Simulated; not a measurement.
Consider YIn₃.

The calculation's input:

```
crystal:
  lattice:
    - [4.5378302168, 0.0, 0.0]
    - [0.0, 4.5378302168, 0.0]
    - [0.0, 0.0, 4.5378302168]
  atoms:
    - { symbol: "Y", position: [0.0, 0.0, 0.0] }
    - { symbol: In, position: [0.0, 0.5, 0.5] }
    - { symbol: In, position: [0.5, 0.0, 0.5] }
    - { symbol: In, position: [0.5, 0.5, 0.0] }
kpoints:
  mp_grid: { grid: [8, 8, 8] }
scf:
  occupations: { method: fermi_dirac, width: 0.08 }
hamiltonian:
  xc: pbesol
  pseudopotentials: { kind: paw }
output:
  forces: true
  stress: true
  eigenvalues: true
  efg: { contact_densities: true }
  write_density: true
  write_potential: true
  elf: true
  volumetric_format: npy
```

Launched as:

```sh
dft run input.yaml --threads 1 --pin off --max-ram 4096MiB --backend cpu --events-out ev --progress --plain --runs-dir out
```

Below, planes, directions and counts refer to the conventional cell (a = 4.54 Å, b = 4.54 Å, c = 4.54 Å, α = 90.00°, β = 90.00°, γ = 90.00°).

Space group Pm-3m.

The calculation used DFT, PBEsol, PAW with the program's default frozen-core files, scalar-relativistic.

What can the converged valence pseudo-density and electron localisation function tell about the bonding?

Y–In (3.21 Å): ρ is about 0.15 e/Å³ halfway; the ELF is about 0.25 at the midpoint and 0.10 at its lowest between the atoms (no localised pair shows between them).
In–In (3.21 Å): the density is about 0.17 e/Å³ at the midpoint; the ELF is about 0.35 at the midpoint: no shared electron pair shows on this line.

Does the calculation give a band gap?

It has no gap at the Fermi level in this calculation.

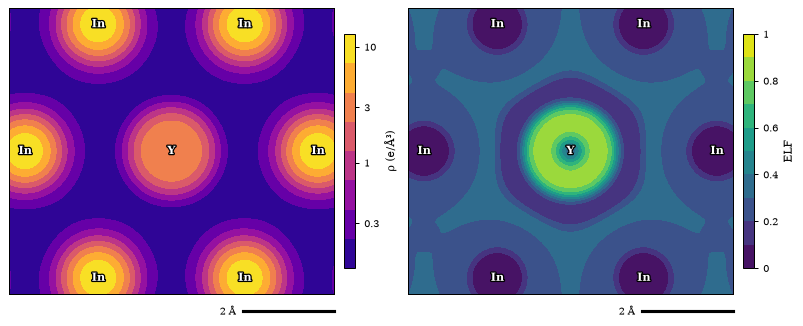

Computed valence pseudo-density and electron localisation function on the (111) plane of the conventional cell, in this order. 

In a PAW calculation such maps are meaningful between the atoms, not at the nuclei.

The run behind this (4 atoms in its input) needed 9.7 s on one thread of Arm Neoverse V1, with a peak memory of 0.45 GiB. The host was shared, so the time is rough. The program was a development build.
